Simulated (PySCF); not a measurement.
# Run report: Ta, converge calculation

The run: converge calculation of Ta (Fm-3m, 1 atom in the cell). Method and program: Kohn-Sham DFT of a periodic cell in Gaussian orbitals, PBE, DZVP-MOLOPT-SR/GTH-PBE, no spin polarisation (PySCF 2.14.0).

The structure derives from an entry of the Crystallography Open Database. It belongs to a series of runs on one base structure; here: density cutoff = 31.

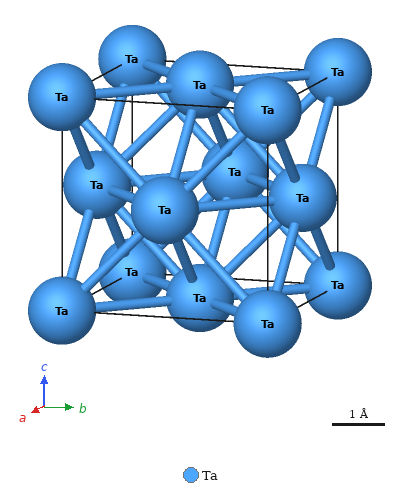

Figure 1. The structure (ball-and-stick view of the cell 4 times as large as that of the calculation, set on its symmetry axes, seen slightly off an axis). An atom can appear more than once, as a periodic image. Near neighbours in the periodic cell (some may lie outside the picture): Ta has 12 Ta at 2.98 Å.

**Input file**
```python
import json
import numpy as np
from pyscf.pbc import gto, scf, dft, df

cell = gto.Cell()
cell.basis = 'DZVP-MOLOPT-SR-GTH-q13'
cell.pseudo = 'GTH-PBE-q13'
cell.fromfile('Ta.xyz')
cell.ke_cutoff = 31  # hartree
cell.exp_to_discard = 0.02
cell.precision = 1e-08
cell.space_group_symmetry = True
cell.symmorphic = False
cell.max_memory = 2940  # MB
cell.verbose = 4
cell.build()

res = {}
kpts = cell.make_kpts([4, 4, 4], space_group_symmetry=True, time_reversal_symmetry=True)
cell.space_group_symmetry = False  # the mesh holds the operations; no search on the supercells of the integral code
mf = dft.KRKS(cell, kpts, xc='pbe')
mf = mf.multigrid_numint()
mf = mf.smearing(sigma=0.00183747, method='fermi')  # hartree
mf.conv_tol = 1e-07
mf.max_cycle = 60

mf.kernel()
res.update(converged=bool(mf.converged), e_tot=mf.e_tot, nelec=cell.nelectron, nao=cell.nao, mesh=list(map(int, cell.mesh)), a=cell.lattice_vectors().tolist(), coords=cell.atom_coords().tolist(),
           mo_energy=[np.real(x).tolist() for x in mf.mo_energy], mo_occ=[np.real(x).tolist() for x in mf.mo_occ])
res.update(e_free=mf.e_free, e_zero=mf.e_zero)
res.update(kpts=kpts.kpts_scaled_ibz.tolist(), weights=kpts.weights_ibz.tolist())
res['parts'] = {k: float(np.real(v)) for k, v in mf.scf_summary.items() if np.isscalar(v)}
json.dump(res, open('results.json', 'w'))
if not mf.converged:
    raise SystemExit('SCF not converged')

print('levels (eV)')
for i, kp in enumerate(res['kpts'][:40]):
    print('k %7.4f %7.4f %7.4f  ' % tuple(kp), ' '.join('%.3f' % (x * 27.211386) for x in res['mo_energy'][i][:12]))

mf = mf.to_khf()  # unfold to the whole mesh
kpts = mf.kpts
# Mulliken populations
dm, s = np.asarray(mf.make_rdm1()), np.asarray(mf.get_ovlp())
sites = cell.aoslice_by_atom()[:, 2:]
tot = np.einsum('kij,kji->i', dm, s).real / len(kpts)
res['mulliken'] = [cell.atom_charge(i) - tot[a0:a1].sum() for i, (a0, a1) in enumerate(sites)]
print('Mulliken charges', np.round(res['mulliken'], 5))
res['meta_lowdin'] = mf.mulliken_meta()[1].tolist()
res['done'] = True
json.dump(res, open('results.json', 'w'))
```

**File Ta.xyz**
```
1
Lattice="0.0000000000 2.1100000000 2.1100000000 2.1100000000 0.0000000000 2.1100000000 2.1100000000 2.1100000000 0.0000000000" Properties=species:S:1:pos:R:3 pbc="T T T"
Ta     0.0000000000      0.0000000000      0.0000000000
```

Run on 2 threads of Arm Neoverse V2, 24 GiB of memory available, shared host.

Launch command:
```bash
OMP_NUM_THREADS=2 python -u run.py > log
```

**Log**
```
UserWarning: Electron number 13 and spin 0 are not consistent in cell

  warnings.warn('Electron number %d and spin %d are not consistent '
Discarded 0 diffused primitive functions, 0 contracted functions
time reversal: False
k-points in IBZ                         weights
  0:  0.000000,  0.000000,  0.000000    1/64
  1:  0.500000,  0.500000,  0.000000    3/64
  2:  0.500000,  0.500000,  0.500000    4/64
  3:  0.750000,  0.500000,  0.250000    6/64
  4:  0.750000,  0.750000,  0.000000    6/64
  5:  0.750000,  0.750000,  0.250000    24/64
  6:  0.750000,  0.750000,  0.500000    12/64
  7:  0.750000,  0.750000,  0.750000    8/64

******** <class 'pyscf.pbc.scf.smearing.SmearingKsymAdaptedKRKS'> ********
method = SmearingKsymAdaptedKRKS
initial guess = minao
damping factor = 0
level_shift factor = 0
DIIS = <class 'pyscf.scf.diis.CDIIS'>
diis_start_cycle = 1
diis_space = 8
diis_damp = 0
SCF conv_tol = 1e-07
SCF conv_tol_grad = None
SCF max_cycles = 60
direct_scf = True
direct_scf_tol = 1e-13

******** PBC SCF flags ********
N kpts (BZ) = 64
N kpts (IBZ) = 8
Exchange divergence treatment (exxdiv) = ewald
    madelung (= occupied orbital energy shift) = 0.1437324955469455
    Total energy shift due to Ewald probe charge = -1/2 * Nelec*madelung = -0.934261221055
DF object = <pyscf.pbc.df.fft.FFTDF object>
XC functionals = pbe
small_rho_cutoff = 0
Uniform grid, mesh = [17 17 17]
Set gradient conv threshold to 0.000316228
nelec by numeric integration = 13.00000309673256
init E= -58.7440031161877
    sigma = 0.00183747  Optimized mu = 0.681975152888  entropy = 0.38407585532
nelec by numeric integration = 12.999999955184922
    Total E(T) = -58.2017931024608  Free energy = -58.2024988303227  E0 = -58.2021459663918
cycle= 1 E= -58.2017931024608  delta_E= 0.542  |g|= 0.666  |ddm|= 13.7
    sigma = 0.00183747  Optimized mu = 0.643659344937  entropy = 0.392391710216
nelec by numeric integration = 12.999999953477094
    Total E(T) = -58.2176871935133  Free energy = -58.2184082015091  E0 = -58.2180476975112
cycle= 2 E= -58.2176871935133  delta_E= -0.0159  |g|= 0.361  |ddm|= 10.8
    sigma = 0.00183747  Optimized mu = 0.658111949411  entropy = 0.384330923358
nelec by numeric integration = 12.999999954028617
    Total E(T) = -58.2251961577684  Free energy = -58.2259023543102  E0 = -58.2255492560393
cycle= 3 E= -58.2251961577684  delta_E= -0.00751  |g|= 0.00554  |ddm|= 3.34
    sigma = 0.00183747  Optimized mu = 0.657739791402  entropy = 0.384346924741
nelec by numeric integration = 12.999999954019602
    Total E(T) = -58.2251978216191  Free energy = -58.2259040475629  E0 = -58.225550934591
cycle= 4 E= -58.2251978216191  delta_E= -1.66e-06  |g|= 3.11e-05  |ddm|= 0.052
    sigma = 0.00183747  Optimized mu = 0.6577415766  entropy = 0.384346812587
nelec by numeric integration = 12.999999954019643
    Total E(T) = -58.2251978216928  Free energy = -58.2259040474305  E0 = -58.2255509345617
cycle= 5 E= -58.2251978216928  delta_E= -7.37e-11  |g|= 3.01e-07  |ddm|= 0.000468
    sigma = 0.00183747  Optimized mu = 0.657741564169  entropy = 0.384346813185
```

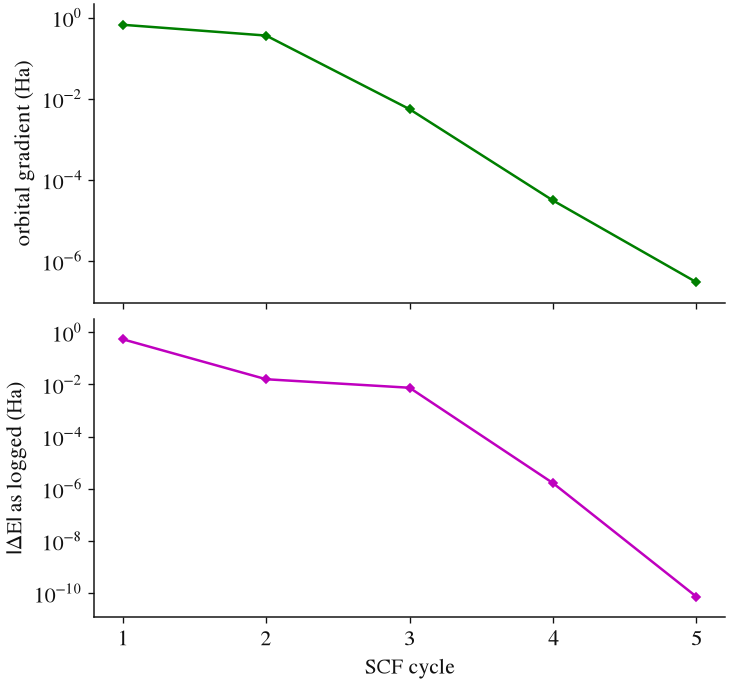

Figure 2. Convergence of the self-consistent field: orbital gradient and size of the energy change against the SCF cycle. The residual falls at every step.

```
nelec by numeric integration = 12.999999954019641
    Total E(T) = -58.2251978217003  Free energy = -58.2259040474392  E0 = -58.2255509345697
Extra cycle  E= -58.2251978217003  delta_E= -7.53e-12  |g|= 1.56e-07  |ddm|= 8.69e-06
converged SCF energy = -58.2251978217003
levels (eV)
k  0.0000  0.0000  0.0000   -49.483 -15.736 -15.729 -15.729 9.973 18.564 18.568 18.569 21.578 21.578 32.494 38.006
k  0.5000  0.5000  0.0000   -49.365 -16.674 -16.096 -16.091 13.680 14.759 21.057 23.882 24.592 24.596 30.508 30.579
k  0.5000  0.5000  0.5000   -49.394 -16.740 -15.863 -15.862 13.472 18.334 18.335 18.768 23.910 23.910 28.213 33.281
k  0.7500  0.5000  0.2500   -49.365 -16.391 -16.388 -16.107 15.301 16.919 16.921 20.030 24.600 28.022 28.611 28.623
k  0.7500  0.7500  0.0000   -49.424 -16.226 -15.916 -15.911 12.753 16.270 18.800 20.514 20.517 22.599 36.814 36.817
k  0.7500  0.7500  0.2500   -49.379 -16.565 -16.133 -15.977 14.687 16.072 17.831 20.391 24.100 25.181 28.050 34.097
k  0.7500  0.7500  0.5000   -49.394 -16.458 -16.154 -15.862 14.658 16.892 17.142 19.867 21.211 25.160 30.705 33.810
k  0.7500  0.7500  0.7500   -49.438 -16.249 -15.794 -15.794 12.057 17.387 18.961 18.961 21.610 21.611 32.835 35.817
Mulliken charges [-0.]
 ** Mulliken pop on meta-lowdin orthogonal AOs **
 ** Mulliken pop  **
pop of  0 Ta 5s           1.99998
pop of  0 Ta 6s           0.97807
pop of  0 Ta 7s           0.01067
pop of  0 Ta 5px          1.99976
pop of  0 Ta 5py          1.99976
pop of  0 Ta 5pz          1.99976
pop of  0 Ta 6px          0.01511
pop of  0 Ta 6py          0.01511
pop of  0 Ta 6pz          0.01511
pop of  0 Ta 5dxy         0.88302
pop of  0 Ta 5dyz         0.88303
pop of  0 Ta 5dz^2        0.62661
pop of  0 Ta 5dxz         0.88303
pop of  0 Ta 5dx2-y2      0.62661
pop of  0 Ta 6dxy         0.01135
pop of  0 Ta 6dyz         0.01135
pop of  0 Ta 6dz^2        0.01050
pop of  0 Ta 6dxz         0.01135
pop of  0 Ta 6dx2-y2      0.01050
pop of  0 Ta 5f-3         0.00127
pop of  0 Ta 5f-2         0.00291
pop of  0 Ta 5f-1         0.00087
pop of  0 Ta 5f+0         0.00187
pop of  0 Ta 5f+1         0.00087
pop of  0 Ta 5f+2         0.00026
pop of  0 Ta 5f+3         0.00127
 ** Mulliken atomic charges  **
charge of    0Ta =     -0.00000
```

**Key numbers**

```json
{"quantity": "outcome", "value": "converged"}
{"quantity": "space group (tolerance 0.01 Å)", "value": "Fm-3m (225)"}
{"quantity": "electrons treated", "value": "13"}
{"quantity": "free energy", "value": "−1584.4076 eV"}
{"quantity": "total energy", "value": "−1584.3883 eV"}
{"quantity": "Fermi energy", "value": "17.898 eV"}
{"quantity": "gap on the k-point mesh", "value": "none (metallic)"}
{"quantity": "wall time", "value": "23 s (CPU time 42 s)"}
{"quantity": "peak memory", "value": "0.47 GiB"}
```

**Remarks**

Settings noted for this run: density cutoff = 31. The settings depart from the standard set-up of this series, which can bear on the numbers. Points of doubt noted for this run: coarse mesh; density mesh low for hard elements. Spin–orbit coupling is left out, which matters for Ta.
